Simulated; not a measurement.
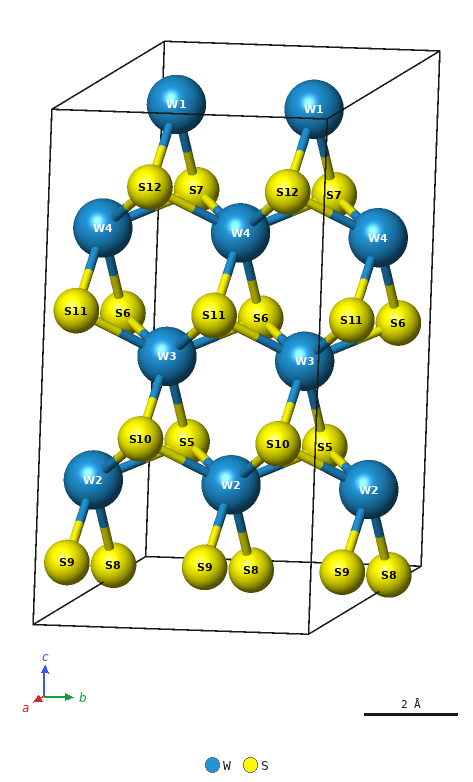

Figure 1. The structure as given in the input (ball-and-stick view of the 2 × 1 repeat of the cell, with the vacuum cut short, seen slightly off an axis; atoms are numbered from 1 in the order of the input).

# Mending a single-point calculation on WS2

System: WS2 (Cm, 12 atoms in the cell, total charge +4).
Method of the first run: DFT, PBEsol, plane waves, PAW, no spin polarisation.

The structure derives from a Materials Project entry. Some settings of this run were made unusual or wrong on purpose. Text and figures count atoms from 1; the logs count them from 0 in places.

### The input, the first run
```yaml
crystal:
  lattice:
    - [-1.5728881103, -2.7243221217, 16.9534210371]
    - [1.5728881103, -2.7243221217, 0.0]
    - [9.6510926193, 5.5720609216, 0.0396647716]
  atoms:
    - { symbol: W, position: [-0.0022176417, 0.5011088208, 0.947859065] }
    - { symbol: W, position: [-0.000502764, 0.000251382, 0.2148901869] }
    - { symbol: W, position: [-0.0010743899, 0.500537195, 0.4592131463] }
    - { symbol: W, position: [-0.0016460158, 0.0008230079, 0.7035361057] }
    - { symbol: S, position: [0.9069356745, 0.5465321628, 0.2737499044] }
    - { symbol: S, position: [0.9063640486, 0.0468179757, 0.5180728638] }
    - { symbol: S, position: [0.9057924227, 0.5471037887, 0.7623958232] }
    - { symbol: S, position: [0.9075073004, 0.0462463498, 0.029426945] }
    - { symbol: S, position: [0.0922493394, 0.9538753303, 0.0745894828] }
    - { symbol: S, position: [0.0916777135, 0.4541611432, 0.3189124422] }
    - { symbol: S, position: [0.0911060877, 0.9544469562, 0.5632354016] }
    - { symbol: S, position: [0.0905344618, 0.4547327691, 0.807558361] }
basis:
  ecutwfc: 420
kpoints:
  mp_grid: { grid: [2, 9, 3] }
hamiltonian:
  xc: pbesol
scf:
  occupations: { method: gaussian, width: 0.05 }
  max_iter: 60
output:
  forces: true
  eigenvalues: true
  stress: true
total_charge: 4
```

Launched with:
```bash
dft run input.yaml --threads 2 --pin off --max-ram 5120MiB --backend cpu --events-out ev --progress --plain --runs-dir out
```

Hardware: 2 threads of Intel Xeon (Granite Rapids), 192 GiB of memory available, shared host.

### Output, shortened to warnings, some set-up lines, iterations and results (the first run)
```
Warning: crystal.symmetry: narrowed to the stabiliser of the k-point mesh — unitary ops 2 → 1; excluded 1 operation that carries a point of the 2×9×3 mesh (shift [0, 0, 0]) off the mesh (the run samples exactly the mesh kpoints.mp_grid names, as under crystal.symmetry.detect: false, and its converged state has the mesh's symmetry, not the crystal's; ε∞, the Born charges and the force constants of …
Basis set: ecut = 420 eV, 11671 PW (Γ), exchange–correlation on 240×48×150 points (8 copies of the dense FFT grid, shifted against one another)
Symmetry: 1 space group operations
k-points: 28 of 54 (time reversal used)
Initial density: superposition of atomic densities (neutral atoms scaled as one to the charged cell's electrons: chi_scale 0, normalization atom), corrected by the library's trained network
[...]
SCF iter   1: F=—  HF=-48157.170611 eV  |F-HF|=—  |Δ(HF+E_count)|=         —  Δρ=1.48e-1  dr2=4.80e2  ethr=1.77e-3  ⟨swp⟩=13.2  Hψ=14300  notcnv=0  defer=7
SCF iter   2: F=—  HF=-48100.344402 eV  |F-HF|=—  |Δ(HF+E_count)|=    5.68e1  Δρ=7.21e-2  dr2=3.06e1  ethr=1.77e-3  ⟨swp⟩=8.4  Hψ=6870  notcnv=0  defer=167
SCF iter   3: F=—  HF=-48095.501452 eV  |F-HF|=—  |Δ(HF+E_count)|=    4.84e0  Δρ=2.33e-2  dr2=8.65e0  ethr=1.77e-3  ⟨swp⟩=7.0  Hψ=6284  notcnv=0  defer=128
SCF iter   4: F=—  HF=-48094.186664 eV  |F-HF|=—  |Δ(HF+E_count)|=    1.31e0  Δρ=7.72e-3  dr2=1.57e0  ethr=1.77e-3  ⟨swp⟩=6.9  Hψ=4919  notcnv=0  defer=116
SCF iter   5: F=—  HF=-48094.098780 eV  |F-HF|=—  |Δ(HF+E_count)|=   8.79e-2  Δρ=3.33e-3  dr2=3.37e-1  ethr=1.57e-3  ⟨swp⟩=3.2  Hψ=2250  notcnv=0  defer=114
SCF iter   6: F=—  HF=-48094.091438 eV  |F-HF|=—  |Δ(HF+E_count)|=   7.34e-3  Δρ=1.39e-3  dr2=2.96e-2  ethr=3.37e-4  ⟨swp⟩=5.3  Hψ=3153  notcnv=0  defer=71
SCF iter   7: F=—  HF=-48094.088129 eV  |F-HF|=—  |Δ(HF+E_count)|=   3.31e-3  Δρ=5.63e-4  dr2=4.64e-3  ethr=2.96e-5  ⟨swp⟩=3.7  Hψ=3733  notcnv=0  defer=58
SCF iter   8: F=—  HF=-48094.087681 eV  |F-HF|=—  |Δ(HF+E_count)|=   4.47e-4  Δρ=1.93e-4  dr2=6.76e-4  ethr=4.64e-6  ⟨swp⟩=8.4  Hψ=6311  notcnv=0  defer=91
SCF iter   9: F=—  HF=-48094.087638 eV  |F-HF|=—  |Δ(HF+E_count)|=   4.33e-5  Δρ=6.85e-5  dr2=8.25e-5  ethr=6.76e-7  ⟨swp⟩=2.8  Hψ=3601  notcnv=0  defer=91
SCF iter  10: F=—  HF=-48094.087439 eV  |F-HF|=—  |Δ(HF+E_count)|=   2.00e-4  Δρ=2.30e-5  dr2=1.05e-5  ethr=8.25e-8  ⟨swp⟩=3.4  Hψ=3410  notcnv=0  defer=91
SCF iter  11: F=—  HF=-48094.087439 eV  |F-HF|=—  |Δ(HF+E_count)|=   6.99e-7  Δρ=9.76e-6  dr2=1.81e-6  ethr=1.05e-8  ⟨swp⟩=3.5  Hψ=3700  notcnv=0  defer=91
SCF iter  12: F=—  HF=-48094.087440 eV  |F-HF|=—  |Δ(HF+E_count)|=   5.59e-7  Δρ=3.84e-6  dr2=2.34e-7  ethr=1.81e-9  ⟨swp⟩=3.4  Hψ=3295  notcnv=0  defer=91
SCF iter  13: F=-48094.087440 eV  HF=-48094.087440 eV  |F-HF|=3.13e-8  |Δ(HF+E_count)|=   1.07e-7  Δρ=1.53e-6  dr2=4.34e-8  ethr=1.00e-10  ⟨swp⟩=24.4  Hψ=15329  notcnv=0
SCF 1 converged in 13 iterations: F = -48094.087440 eV  dr2 = 4.34e-8
SCF converged after 13 iterations
Free energy (F): -48094.087440 eV
Harris-Foulkes:  -48094.087440 eV  (|F-HF|=3.13e-8)
Internal energy: -48094.074171 eV  (E = F + TS)
E sigma→0 (E₀):  -48094.080805 eV
Entropy (-TS):   -0.013269 eV (-1.106 meV/atom)
Fermi energy:    -11.173983 eV
--- Per-component energies (eV) ---
  E_band       = -2948.789214
  E_kinetic    = 2601.016090
  E_local      = -48520.493552  (includes V_loc(G=0)·N_el)
  E_nonlocal   = 238.731770
  E_hartree    = 22440.021223
  E_xc         = -1790.567504
  E_vxc        = -1602.085432  (∫ρ·V_xc dr)
  E_paw        = -38414.247708  (= ΣΔE_a)
  E_vpaw       = -545.992674  (= ΣTr[D̂ρ^β])
  E_aug_tail   = -0.000253  (compensation charges beyond the density's cutoff)
  E_ewald      = 15350.083000
  E_core_change = 1.382763  (= ΣΔE_core)
  E_smearing   = -0.013269  (= −TS)
  E_closure    = 0.000000  (closes the sum)
  E_deformation_potential = 25.534652  (in the stress; not in F)
  Σ components = -48094.087440   (vs F -48094.087440, Δ=0.00e0)
--- Forces (eV/Å), atoms counted from 1 ---
  atom   1  W      0.70537607     0.40724935     0.10715550
  atom   2  W      0.04925443     0.02843725     0.13886112
  atom   3  W      0.36788695     0.21239943     0.06426227
  atom   4  W      0.27977930     0.16153060     0.03161636
  atom   5  S     -0.14099024    -0.08140098    -1.50154562
  atom   6  S     -0.11737526    -0.06776678    -1.43281603
  atom   7  S      0.54155892     0.31266917    -1.37866186
  atom   8  S     -0.87691500    -0.50628715    -0.45983375
  atom   9  S     -0.94074911    -0.54314176     0.23352003
  atom  10  S     -0.17525239    -0.10118217     1.44945198
  atom  11  S     -0.13203843    -0.07623220     1.38549847
  atom  12  S      0.43946429     0.25372477     1.36249760
  max |Σ_I F_I| component: 6.07e-6 eV/Å
--- Stress (GPa, compression-positive) ---
        3.918468      -0.493254      -0.058134
       -0.493254       4.488023      -0.033564
       -0.058134      -0.033564      -8.225024
  P = ⅓ Tr σ = 0.0605 GPa (0.605 kbar)
```

What went wrong, and how is the input to be mended?

Answer. The input was spoiled on purpose: a charge that the system can't hold (`total_charge`). So large a charge makes the cell unphysical, and its energy depends on the uniform background. The run converged all the same; its numbers are those of the faulty input and shouldn't be used. Warnings of the run: the k-point mesh lowers the symmetry that the run can use.

A run of the same system that converges differs from this input as follows (lines with − go, lines with + come):
```diff
-  max_iter: 60
-total_charge: 4
```

### Output, shortened to warnings, some set-up lines, iterations and results (the second run)
```
Warning: crystal.symmetry: narrowed to the stabiliser of the k-point mesh — unitary ops 2 → 1; excluded 1 operation that carries a point of the 2×9×3 mesh (shift [0, 0, 0]) off the mesh (the run samples exactly the mesh kpoints.mp_grid names, as under crystal.symmetry.detect: false, and its converged state has the mesh's symmetry, not the crystal's; ε∞, the Born charges and the force constants of …
Basis set: ecut = 420 eV, 11671 PW (Γ), exchange–correlation on 240×48×150 points (8 copies of the dense FFT grid, shifted against one another)
Symmetry: 1 space group operations
k-points: 28 of 54 (time reversal used)
Initial density: superposition of atomic densities (neutral atoms: chi_scale 0, normalization atom), corrected by the library's trained network
[...]
SCF iter   1: F=—  HF=-48115.769401 eV  |F-HF|=—  |Δ(HF+E_count)|=         —  Δρ=5.60e-3  dr2=4.30e-1  ethr=1.77e-3  ⟨swp⟩=8.1  Hψ=8611  notcnv=0
SCF iter   2: F=—  HF=-48115.740006 eV  |F-HF|=—  |Δ(HF+E_count)|=   2.94e-2  Δρ=3.09e-3  dr2=1.19e-1  ethr=4.14e-4  ⟨swp⟩=3.0  Hψ=3175  notcnv=0  defer=150
SCF iter   3: F=—  HF=-48115.727223 eV  |F-HF|=—  |Δ(HF+E_count)|=   1.28e-2  Δρ=1.41e-3  dr2=8.27e-3  ethr=1.15e-4  ⟨swp⟩=2.0  Hψ=2574  notcnv=0  defer=66
SCF iter   4: F=—  HF=-48115.734253 eV  |F-HF|=—  |Δ(HF+E_count)|=   7.03e-3  Δρ=8.56e-4  dr2=1.70e-2  ethr=7.95e-6  ⟨swp⟩=3.1  Hψ=3497  notcnv=0  defer=66
SCF iter   5: F=—  HF=-48115.733194 eV  |F-HF|=—  |Δ(HF+E_count)|=   1.06e-3  Δρ=1.50e-4  dr2=4.29e-4  ethr=7.95e-6  ⟨swp⟩=2.0  Hψ=2290  notcnv=0  defer=66
SCF iter   6: F=—  HF=-48115.733287 eV  |F-HF|=—  |Δ(HF+E_count)|=   9.33e-5  Δρ=1.40e-4  dr2=5.39e-4  ethr=4.12e-7  ⟨swp⟩=2.2  Hψ=2567  notcnv=0  defer=66
SCF iter   7: F=—  HF=-48115.733263 eV  |F-HF|=—  |Δ(HF+E_count)|=   2.43e-5  Δρ=3.78e-5  dr2=2.23e-5  ethr=4.12e-7  ⟨swp⟩=2.0  Hψ=2252  notcnv=0  defer=66
SCF iter   8: F=—  HF=-48115.733114 eV  |F-HF|=—  |Δ(HF+E_count)|=   1.49e-4  Δρ=2.06e-5  dr2=6.17e-6  ethr=2.14e-8  ⟨swp⟩=2.4  Hψ=2626  notcnv=0  defer=66
SCF iter   9: F=—  HF=-48115.733115 eV  |F-HF|=—  |Δ(HF+E_count)|=   9.64e-7  Δρ=1.39e-5  dr2=3.87e-6  ethr=5.93e-9  ⟨swp⟩=2.0  Hψ=2450  notcnv=0  defer=66
SCF iter  10: F=—  HF=-48115.733115 eV  |F-HF|=—  |Δ(HF+E_count)|=   8.78e-8  Δρ=4.57e-6  dr2=2.05e-7  ethr=3.72e-9  ⟨swp⟩=2.0  Hψ=2280  notcnv=0  defer=66
SCF iter  11: F=-48115.733115 eV  HF=-48115.733115 eV  |F-HF|=2.71e-8  |Δ(HF+E_count)|=   9.87e-8  Δρ=2.10e-6  dr2=6.59e-8  ethr=9.62e-11  ⟨swp⟩=12.9  Hψ=8086  notcnv=0
SCF 1 converged in 11 iterations: F = -48115.733115 eV  dr2 = 6.59e-8
SCF converged after 11 iterations
Free energy (F): -48115.733115 eV
Harris-Foulkes:  -48115.733115 eV  (|F-HF|=2.71e-8)
Internal energy: -48115.733115 eV  (E = F + TS)
E sigma→0 (E₀):  -48115.733115 eV
Fermi energy:    1.068030 eV
--- Per-component energies (eV) ---
  E_band       = -1868.784902
  E_kinetic    = 2660.229614
  E_local      = -49673.254814  (includes V_loc(G=0)·N_el)
  E_nonlocal   = 241.059698
  E_hartree    = 23553.966227
  E_xc         = -1831.481360
  E_vxc        = -1655.460564  (∫ρ·V_xc dr)
  E_paw        = -38417.717989  (= ΣΔE_a)
  E_vpaw       = -549.263068  (= ΣTr[D̂ρ^β])
  E_aug_tail   = -0.000254  (compensation charges beyond the density's cutoff)
  E_ewald      = 15350.083000
  E_core_change = 1.382763  (= ΣΔE_core)
  E_smearing   = -0.000000  (= −TS)
  E_closure    = 0.000000  (closes the sum)
  Σ components = -48115.733115   (vs F -48115.733115, Δ=0.00e0)
--- Forces (eV/Å), atoms counted from 1 ---
  atom   1  W      2.44076233     1.40917539     0.52510241
  atom   2  W     -0.33882991    -0.19562423     0.05840672
  atom   3  W     -0.04959453    -0.02863375    -0.00585250
  atom   4  W      0.16170040     0.09335742     0.03761575
  atom   5  S     -0.07411560    -0.04279011     0.01020988
  atom   6  S      0.00161122     0.00093073    -0.00703406
  atom   7  S      0.28453283     0.16427545    -0.01716059
  atom   8  S     -1.19680486    -0.69097542     0.51432232
  atom   9  S     -1.36950090    -0.79068202    -1.05469957
  atom  10  S     -0.09077442    -0.05240893    -0.04231038
  atom  11  S      0.00253308     0.00146234     0.00072398
  atom  12  S      0.22848677     0.13191684    -0.01925494
  max |Σ_I F_I| component: 6.90e-5 eV/Å
--- Stress (GPa, compression-positive) ---
       -1.606637      -0.538051      -0.136436
       -0.538051      -0.985353      -0.078774
       -0.136436      -0.078774      -0.687612
  P = ⅓ Tr σ = -1.0932 GPa (-10.932 kbar)
```

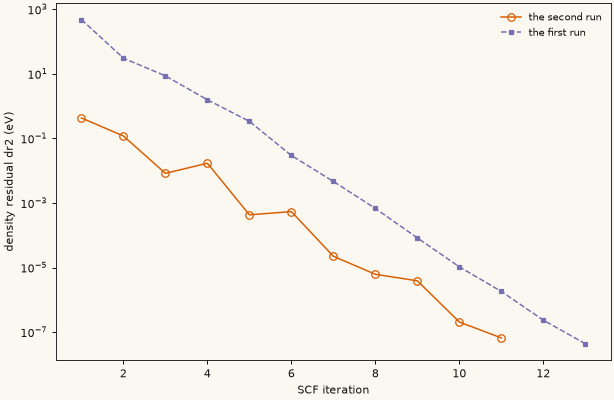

Figure 2. Convergence of the two runs: density residual dr2 against the SCF iteration. The second run takes 11 iterations in all, and the first run takes 13.

### The two runs side by side

```tsv
quantity	the first run	the second run
outcome	converged	converged
free energy per atom (eV)	−4007.8406	−4009.6444
energy per atom, smearing taken to zero (eV)	−4007.8401	−4009.6444
gap on the mesh (eV)	0.00	1.54
pressure (GPa)	0.06	−1.09
largest force (eV/Å)	1.514	2.867
SCF iterations	13	11
irreducible k-points	28	28
plane waves at Γ	11671	11671
wall time (shared host)	52 s	32 s
```

The total energies belong to different systems, so their difference says nothing on which is more stable or more accurate. A gap of 1.54 eV opens on the mesh, where the first run has none. The pressure goes from 0.06 to −1.09 GPa. The largest force goes from 1.514 to 2.867 eV/Å. A charged cell is computed with a uniform neutralising background, so its energy and pressure depend on the cell and aren't those of a real crystal. The SCF takes 11 iterations against 13. On the same kind of shared host the second run took about 0.61 times as long.

Notes on the second run: Warnings of the run: the k-point mesh lowers the symmetry that the run can use. Spin–orbit coupling is left out, which matters for W.
